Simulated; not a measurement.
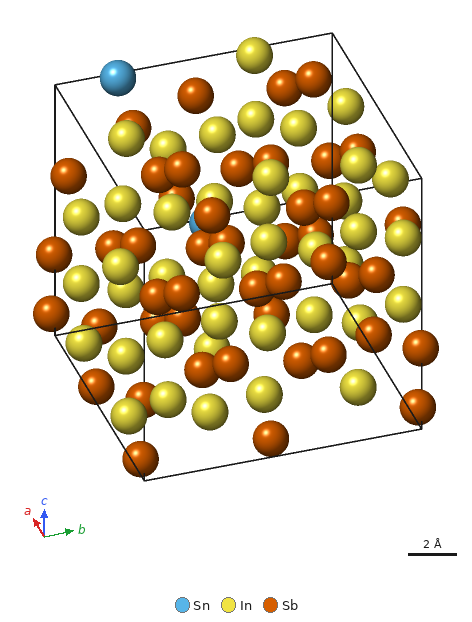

Figure 1. The input geometry (spheres-only view of the cell of the calculation, seen at an oblique angle). An atom can appear more than once, as a periodic image.

## In₃₁SnSb₃₂ (charge +1): single-point calculation (part 1 of 2)

In₃₁SnSb₃₂ (defect cell, 64 atoms in the cell, total charge +1), computed with DFT PBE, scalar-relativistic, plane waves, PAW, spin-polarised.

The structure derives from a Materials Project entry.

### Log
```
Engine: dft, x86_64-unknown-linux-gnu
Pseudopotentials: kind: paw
Pseudopotential: Sn, paw, valence charge 14, recommended cutoff 420 eV (normal), Sn.paw
Pseudopotential: In, paw, valence charge 13, recommended cutoff 420 eV (normal), In.paw
Pseudopotential: Sb, paw, valence charge 15, recommended cutoff 420 eV (normal), Sb.paw
Functional definition: PBE
  parameter kappa = 0.804
  parameter beta = 0.06672455060314922
  exchange = pbe_x(kappa = kappa, mu = beta*pi^2/3)
  correlation = pbe_c(beta = beta)
Crystal: 64 atoms, lattice volume = 1823.062 Å³
Basis set: ecut = 420 eV, 35641 PW (Γ), exchange–correlation on 160×180×180 points (8 copies of the dense FFT grid, shifted against one another)
Bands: 540, of which v1, the nominal top of the filled ones, is band 448 counted from 1 (447 counted from 0)
Symmetry: 1 space group operations
Space group: P1 (ITA 1), of the structure as read, at distance tolerance 1.2e-4 Å
Magnetic group: BNS 1.1 (UNI 1), of the structure as read, at distance tolerance 1.2e-4 Å
k-points: 1
Non-local potential: Sn, projectors of the file, l = 0: 2, l = 1: 2, l = 2: 2, l = 3: 2
Non-local potential: In, projectors of the file, l = 0: 2, l = 1: 2, l = 2: 2, l = 3: 2
Non-local potential: Sb, projectors of the file, l = 0: 2, l = 1: 2, l = 2: 2, l = 3: 2
PAW form: soft (Blöchl's): semilocal exchange-correlation on the pseudo side does not see the compensation charge
PAW one-centre angular grid: Sn, 590 points (default); XC on 64 Gauss nodes
PAW one-centre angular grid: In, 590 points (default); XC on 64 Gauss nodes
PAW one-centre angular grid: Sb, 590 points (default); XC on 64 Gauss nodes
Initial density: superposition of atomic densities (chi_scale 0.1, normalization cell)
Starting moments: Σ|m| = 3.5 μB on 7 of 64 sites
Initial wavefunctions: pseudopotential atomic-orbital guess
Functional: x = pbe(κ = 0.804, μ = 0.2195149727645171), c = pbe(β = 0.06672455060314922)
iter 1 solved again at ethr=8.19e-4 eV; its pass at ethr=3.10e-3 eV (dr2=7.34e0 eV) is discarded
SCF iter   1: F=—  HF=-387071.922311 eV  |F-HF|=—  |Δ(HF+E_count)|=         —  Δρ=1.19e-2 (↑1.19e-2 ↓1.17e-2)  dr2=7.32e0  dr2_m=1.21e0  M=0.000 μB ∫|m|=0.445 μB  β_m=0.30  ethr=8.19e-4  ⟨swp⟩=3.0  Hψ=5652  notcnv=0
preconditioner: auto → Resta (q_TF=auto, 2.424 Å⁻¹)  ε∞=3.7  [insulator: Δε(μ)=0.276 eV  Ē_g=12.587 eV  σ=0.050 eV  W_gap=1.00  n_scr=444 (ndim 8)  ℏωp=20.7 eV  f_vac=0.000  D(μ)=0.01/eV (n_scr^D=0)  ε∞_Penn≈3.7]
spin=Collinear: Resta preconditioning applied to the charge; magnetization (m = ρ↑ − ρ↓) channel mixes plain (no charge-response kernel on spin).
SCF iter   2: F=—  HF=-387071.149223 eV  |F-HF|=—  |Δ(HF+E_count)|=   7.73e-1  Δρ=8.71e-3 (↑8.58e-3 ↓8.71e-3)  dr2=3.10e0  dr2_m=6.03e-1  M=0.000 μB ∫|m|=0.341 μB  β_m=0.30  ethr=8.17e-4  ⟨swp⟩=2.0  Hψ=1264  notcnv=0
SCF iter   3: F=—  HF=-387070.832891 eV  |F-HF|=—  |Δ(HF+E_count)|=   3.16e-1  Δρ=5.29e-3 (↑4.99e-3 ↓5.29e-3)  dr2=4.53e-1  dr2_m=3.01e-1  M=0.000 μB ∫|m|=0.259 μB  β_m=0.30  ethr=3.47e-4  ⟨swp⟩=3.0  Hψ=1804  notcnv=0
SCF iter   4: F=—  HF=-387070.889274 eV  |F-HF|=—  |Δ(HF+E_count)|=   5.64e-2  Δρ=3.31e-3 (↑3.13e-3 ↓3.31e-3)  dr2=9.14e-2  dr2_m=1.50e-1  M=0.000 μB ∫|m|=0.199 μB  β_m=0.30  ethr=5.05e-5  ⟨swp⟩=1.0  Hψ=1242  notcnv=0  defer=1
SCF iter   5: F=—  HF=-387070.896625 eV  |F-HF|=—  |Δ(HF+E_count)|=   7.35e-3  Δρ=2.14e-3 (↑2.14e-3 ↓2.14e-3)  dr2=8.46e-3  dr2_m=7.49e-2  M=0.000 μB ∫|m|=0.152 μB  β_m=0.30  ethr=1.02e-5  ⟨swp⟩=2.0  Hψ=1478  notcnv=0  defer=1
SCF iter   6: F=—  HF=-387070.904704 eV  |F-HF|=—  |Δ(HF+E_count)|=   8.08e-3  Δρ=1.53e-3 (↑1.53e-3 ↓1.50e-3)  dr2=2.99e-3  dr2_m=3.74e-2  M=0.000 μB ∫|m|=0.118 μB  β_m=0.30  ethr=9.44e-7  ⟨swp⟩=2.0  Hψ=1271  notcnv=0  defer=1
SCF iter   7: F=—  HF=-387070.909398 eV  |F-HF|=—  |Δ(HF+E_count)|=   4.69e-3  Δρ=1.06e-3 (↑1.06e-3 ↓1.06e-3)  dr2=2.34e-4  dr2_m=1.87e-2  M=0.000 μB ∫|m|=0.091 μB  β_m=0.30  ethr=3.34e-7  ⟨swp⟩=2.0  Hψ=1478  notcnv=0  defer=1
Mixer restart at iter 7: flushing history
spin-set hold released at iteration 7 (site moments contracting): the magnetisation degrees of freedom join the quasi-Newton model from the next iteration; the mixer history was flushed
SCF iter   8: F=—  HF=-387070.911303 eV  |F-HF|=—  |Δ(HF+E_count)|=   1.90e-3  Δρ=7.49e-4 (↑7.49e-4 ↓7.48e-4)  dr2=1.33e-4  dr2_m=9.33e-3  M=0.000 μB ∫|m|=0.071 μB  β_m=0.65  ethr=2.62e-8  ⟨swp⟩=2.0  Hψ=1155  notcnv=0  defer=1
SCF iter   9: F=—  HF=-387070.913403 eV  |F-HF|=—  |Δ(HF+E_count)|=   2.10e-3  Δρ=2.09e-5 (↑1.92e-5 ↓2.09e-5)  dr2=1.92e-5  dr2_m=5.04e-6  M=0.000 μB ∫|m|=0.014 μB  β_m=0.72  ethr=1.48e-8  ⟨swp⟩=2.5  Hψ=1811  notcnv=0  defer=1
SCF iter  10: F=—  HF=-387070.914254 eV  |F-HF|=—  |Δ(HF+E_count)|=   8.50e-4  Δρ=1.08e-5 (↑1.08e-5 ↓9.90e-6)  dr2=1.15e-5  dr2_m=1.27e-6  M=0.000 μB ∫|m|=0.008 μB  β_m=0.81  ethr=2.14e-9  ⟨swp⟩=2.5  Hψ=1901  notcnv=0  defer=168
SCF iter  11: F=—  HF=-387070.914259 eV  |F-HF|=—  |Δ(HF+E_count)|=   5.18e-6  Δρ=5.99e-6 (↑5.15e-6 ↓5.99e-6)  dr2=7.52e-6  dr2_m=3.15e-7  M=0.000 μB ∫|m|=0.004 μB  β_m=0.87  ethr=1.29e-9  ⟨swp⟩=2.0  Hψ=1156  notcnv=0  defer=168
SCF iter  12: F=—  HF=-387070.914261 eV  |F-HF|=—  |Δ(HF+E_count)|=   1.60e-6  Δρ=2.55e-6 (↑2.48e-6 ↓2.55e-6)  dr2=1.95e-6  dr2_m=3.39e-8  M=0.000 μB ∫|m|=0.001 μB  β_m=0.74  ethr=8.39e-10  ⟨swp⟩=2.0  Hψ=1129  notcnv=0  defer=168
SCF iter  13: F=—  HF=-387070.914261 eV  |F-HF|=—  |Δ(HF+E_count)|=   4.51e-8  Δρ=6.43e-7 (↑6.25e-7 ↓6.43e-7)  dr2=1.55e-7  dr2_m=1.12e-9  M=0.000 μB ∫|m|=0.000 μB  β_m=0.69  ethr=2.18e-10  ⟨swp⟩=2.0  Hψ=1129  notcnv=0  defer=168
SCF iter  14: F=-387070.914261 eV  HF=-387070.914261 eV  |F-HF|=1.13e-8  |Δ(HF+E_count)|=   8.15e-9  Δρ=3.25e-7 (↑3.25e-7 ↓3.16e-7)  dr2=2.31e-8  dr2_m=7.78e-10  M=-0.000 μB ∫|m|=0.000 μB  ethr=1.12e-11  ⟨swp⟩=8.0  Hψ=4184  notcnv=0
SCF 1 converged in 14 iterations: F = -387070.914261 eV  dr2 = 2.31e-8
  greatest PAW one-centre occupation: 0.996 electrons in one spin orbital (limit 2), on the Sb atom at site 33 (counted from 0), in its partial waves of l = 2
```

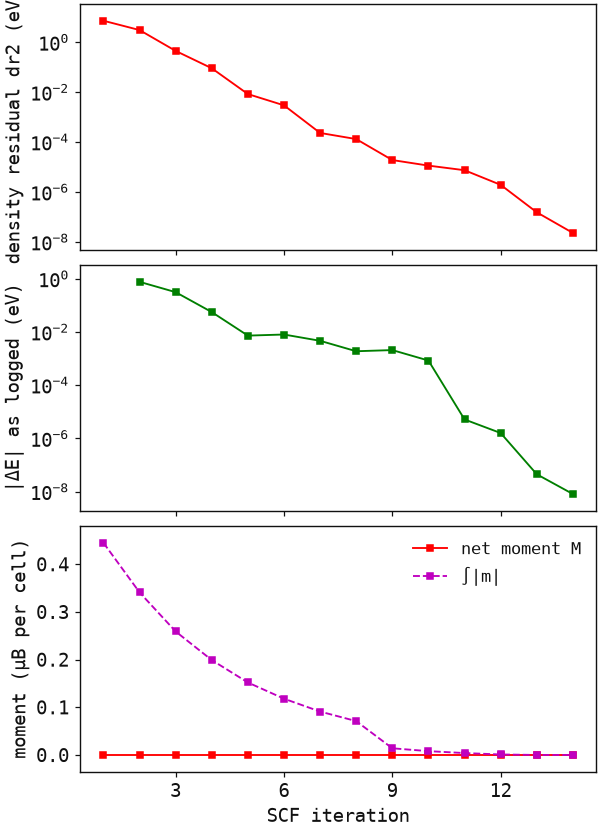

Figure 2. Convergence of the self-consistent field: density residual dr2, size of the energy change and magnetic moment against the SCF iteration. The residual falls at every step. The net moment stays at 0.0 μB per cell, and ∫|m| falls to zero.

```
WARN: the starting moments were not kept: the SCF closed with an absolute magnetisation of 1.3e-4 μB, where they sum to 3.5 μB in size (7 sites). That is at most 0.1 of that sum. Measured as dr2_m measures the in/out step, that magnetisation stands 6.5e-11 eV from none, at or under the dr2_threshold of 1.0e-7 eV: it is no larger than a step whose dr2_m would equal this threshold. The system may hold no moment; this SCF shows only that its start led to no more than that. To try another start: raise the starting moments (crystal.atoms[].spin, magnetization.per_species, magnetization.initial_magnetization, or on a non-collinear deck that types none of these the spinor_matrix: blocks that start its atoms; where the total moment is fixed, keep their sum and leave initial_magnetization as it is; typed ones take the place of any that the run laid by itself, positive ones on a crystal's lanthanoids without a Hubbard term where scf.initial_density.shell_occupations: [] is typed) or, if the notice of its spin-set hold's release reads "site moments contracting" or "site moments show no strong build", lengthen the hold (scf.mixing.spin_hold: { on: { confirm: 4 } }). Each may lead to a state that holds a moment. A second SCF, from the converged charge density, with the starting moments and any scf.initial_density.shell_occupations laid on it anew, would have followed, and was not run: the deck does not ask for one (magnetization.retry_lost_moments is false, the default). To let it run, set magnetization.retry_lost_moments: true and run the deck again, where that key's refused combinations let it; where memory then withholds it, that run's warning says so.
SCF converged after 14 iterations
Magnetization: -0.0000 μB (448.0000 up, 448.0000 down)
Absolute magnetization: 0.0001 μB (∫|ρ↑−ρ↓|, with the PAW one-centre terms)
Spin contamination: 0.0000 ħ² per cell (⟨S²⟩ above its minimum at these occupations)
Per-site moments (μB) at R_I (Å): [(-4.625668923046533e-6, 1.263562540036303), (8.577849052674446e-7, 1.2241949710841413), (1.7324028715384907e-6, 1.2230446625299887), (8.467494843018005e-7, 1.2246338564429513), (1.4925346987687786e-7, 1.2171901730086063), (-1.8513525808162083e-6, 1.2324078599996389), (5.411386687272488e-7, 1.2359389014462097), (-3.5486002836027724e-8, 1.2175035548260837), (7.410186341946794e-8, 1.1832574443135753), (9.013371457896726e-8, 1.2465847746391987), (5.448653320019251e-7, 1.235933445458724), (7.716582846887889e-8, 1.1836474469642242), (2.980486827527687e-7, 1.2086548562181327), (2.5148919453435987e-7, 1.1909923752529599), (1.4960952446481933e-7, 1.231617517711347), (-1.6968662863719727e-7, 1.224115085313533), (-4.3763804306896327e-8, 1.2023274975579954), (-8.246350246450772e-8, 1.1910694616380355), (1.4248394999954999e-7, 1.2313295903047277), (-4.041718750537556e-8, 1.2025345730122052), (4.3754876911565555e-7, 1.2134969177300194), (-2.2614462556251334e-6, 1.1984980328839594), (-1.0540263174535268e-8, 1.1890654882084624), (-1.8746291744126905e-7, 1.2252867821893512), (3.8959237466317277e-7, 1.229726173706762), (4.6891726095083647e-7, 1.194751668317291), (-1.4520004697992871e-8, 1.1891380636646214), (3.9034295132898114e-7, 1.2296165058547157), (2.7705763244491147e-8, 1.2182203547088764), (1.7010159472685235e-7, 1.2081075925474625), (7.225608221506357e-8, 1.213274113566766), (1.7254166786269768e-7, 1.2081189961630163), (-4.653032755752836e-6, 1.2186007319824865), (5.160549855464923e-7, 1.227684170423304), (-2.003012114171003e-6, 1.1883271534153659), (-3.888272440564214e-7, 1.2178543952692331), (2.601613701473316e-7, 1.2010064445221191), (-1.5524930633847766e-7, 1.1939331504515776), (5.600365597621595e-7, 1.2168619251150716), (2.590894355218817e-7, 1.200765412455969), (-9.315169334462174e-8, 1.2052392938538736), (7.010263081524372e-7, 1.1900074303125026), (1.4717079327058715e-6, 1.1984980328839594), (5.168004967243227e-7, 1.1832574443135753), (-8.69390950155668e-8, 1.2083102463865216), (7.004938331948979e-7, 1.190011027066523), (2.7617648773325974e-7, 1.194751668317291), (5.226542919933424e-7, 1.1836474469642242), (1.2093219593816956e-6, 1.1909923752529599), (-1.3675088225568126e-7, 1.2023274975579954), (5.332135152875384e-7, 1.2142132593653925), (8.549264943039766e-8, 1.2068195274269446), (-1.4900554386247032e-7, 1.1910694616380355), (-1.407525461437763e-7, 1.2025345730122052), (6.736471963375887e-7, 1.213274113566766), (6.840769842224947e-8, 1.2066876082703482), (-1.074334392246719e-6, 1.1883271534153659), (5.414138023026503e-7, 1.1890654882084624), (-3.368492657696582e-6, 1.2068195274269446), (4.261678331115246e-7, 1.1939331504515776), (5.394513706602165e-7, 1.1891380636646214), (-3.3551580790479626e-6, 1.2066876082703482), (1.2975715271403286e-8, 1.1900074303125026), (1.9511762506877343e-8, 1.190011027066523)]
Free energy (F): -387070.914261 eV
Harris-Foulkes:  -387070.914261 eV  (|F-HF|=1.13e-8)
Internal energy: -387070.914210 eV  (E = F + TS)
E sigma→0 (E₀):  -387070.914236 eV
Entropy (-TS):   -0.000050 eV (-0.001 meV/atom)
Fermi energy:    9.816550 eV
--- Per-component energies (eV) ---
  E_band       = -6394.543181
  E_kinetic    = 14312.240081
  E_local      = -87397.489070  (includes V_loc(G=0)·N_el)
  E_nonlocal   = 22914.230573
  E_hartree    = 37767.943097
  E_xc         = -11500.806616
  E_vxc        = -6268.305357  (∫ρ·V_xc dr)
  E_paw        = -279291.548048  (= ΣΔE_a)
  E_vpaw       = -25491.107217  (= ΣTr[D̂ρ^β])
  E_aug_tail   = 0.000747  (compensation charges beyond the density's cutoff)
  E_ewald      = -83875.484974
  E_smearing   = -0.000050  (= −TS)
  E_closure    = 0.000000  (closes the sum)
  E_deformation_potential = 15.121010  (in the stress; not in F)
  Σ components = -387070.914261   (vs F -387070.914261, Δ=0.00e0)
--- Forces (eV/Å), atoms counted from 1 ---
  atom   1  Sn    -0.00030404     0.02848931     0.05867422
  atom   2  In    -0.00826972    -0.26127918    -0.03719534
  atom   3  In     0.00004820    -0.03983183    -0.00027167
  atom   4  In     0.00808416    -0.26623505    -0.03926236
  atom   5  In     0.00071051     0.01687331    -0.05563607
  atom   6  In    -0.00008069    -0.01478294    -0.02239615
  atom   7  In     0.01156581    -0.04135812    -0.01537255
  atom   8  In    -0.00032528    -0.07074023    -0.02892499
  atom   9  In    -0.00605795    -0.03434762     0.02626879
  atom  10  In    -0.00059614    -0.07228610    -0.01489983
  atom  11  In    -0.01278944    -0.04094795    -0.01473399
  atom  12  In     0.00677095    -0.03366731     0.02922164
  atom  13  In     0.00014267    -0.04092754     0.04755210
  atom  14  In     0.00145700    -0.00465026     0.00982989
  atom  15  In     0.00030013    -0.01426864    -0.09997019
  atom  16  In    -0.00069471    -0.02897569     0.03904953
  atom  17  In    -0.01956809    -0.00524634    -0.01428909
  atom  18  In    -0.00090934    -0.04078483    -0.00141791
  atom  19  In    -0.00111747    -0.01907381    -0.10046062
  atom  20  In     0.01992454    -0.00967218    -0.01644867
  atom  21  In     0.00008778     0.05269742     0.02939066
  atom  22  In     0.00045477    -0.03606062    -0.03584815
  atom  23  In    -0.00061278     0.09712766     0.05636230
  atom  24  In    -0.00137306    -0.03571974    -0.01363356
  atom  25  In    -0.01719782     0.04685046    -0.01914862
  atom  26  In    -0.00050385    -0.01511645    -0.01501846
  atom  27  In     0.00125842     0.09847808     0.05767798
  atom  28  In     0.01803162     0.04790536    -0.01900196
  atom  29  In    -0.00097357     0.01267349     0.00835106
  atom  30  In    -0.00973759    -0.00521565    -0.02689760
  atom  31  In     0.00012186    -0.02901108    -0.01851740
  atom  32  In     0.01006698    -0.00458585    -0.02828496
  atom  33  Sb     0.00071143     0.28435786    -0.09020558
  atom  34  Sb    -0.00011532     0.34438448    -0.01984100
  atom  35  Sb     0.00078345    -0.02788923    -0.01110681
  atom  36  Sb    -0.00036144     0.05512469     0.10921898
  atom  37  Sb    -0.02418462     0.03653232     0.09108914
  atom  38  Sb    -0.00015541     0.01910197    -0.01026679
  atom  39  Sb    -0.00056522     0.08037871     0.01485564
  atom  40  Sb     0.02502980     0.04325269     0.09170239
  atom  41  Sb     0.00088395    -0.18038209     0.04443581
  atom  42  Sb     0.01049170    -0.00541613    -0.01104651
  atom  43  Sb     0.00059110    -0.02716172     0.00530938
  atom  44  Sb    -0.02194881     0.07274607     0.04415116
  atom  45  Sb     0.00018210    -0.12140313     0.10399852
  atom  46  Sb    -0.00981573    -0.00559397    -0.01091630
  atom  47  Sb    -0.00073354     0.01492667    -0.02682181
  atom  48  Sb     0.02108806     0.07200887     0.04203385
  atom  49  Sb    -0.00061400    -0.00153998     0.00412860
  atom  50  Sb    -0.00443623    -0.05065029     0.05746770
  atom  51  Sb    -0.00069306    -0.05429871    -0.07222393
  atom  52  Sb    -0.00113680    -0.04827205     0.21617883
  atom  53  Sb    -0.00038596     0.00975684    -0.00315950
  atom  54  Sb     0.00600664    -0.04564931     0.06192013
  atom  55  Sb    -0.00051945    -0.02582613    -0.09874645
  atom  56  Sb     0.00117835    -0.04677513     0.21494889
  atom  57  Sb    -0.00042961     0.05292686    -0.05440312
  atom  58  Sb    -0.00986043    -0.02263968    -0.01235549
  atom  59  Sb    -0.01154920     0.10495513    -0.26507046
  atom  60  Sb    -0.00008730     0.11464744    -0.00620725
  atom  61  Sb     0.01106129    -0.02212584    -0.01324804
  atom  62  Sb     0.01197198     0.10234486    -0.26703405
  atom  63  Sb    -0.02203227     0.01886381     0.07415859
  atom  64  Sb     0.02173069     0.02300545     0.07230385
  max |Σ_I F_I| component: 3.62e-6 eV/Å
--- Band table (eV) ---
```

The run behind this (64 atoms in its input) took 2.3 min of wall time on 8 threads of AMD EPYC 7R43 (Zen 3), with a peak memory of 5 GiB. Command: `dft run input.yaml --threads 8 --pin off --max-ram 16384MiB --backend cpu --events-out ev --progress --plain --runs-dir out`. The host was shared, so the time is rough. The program was a development build.
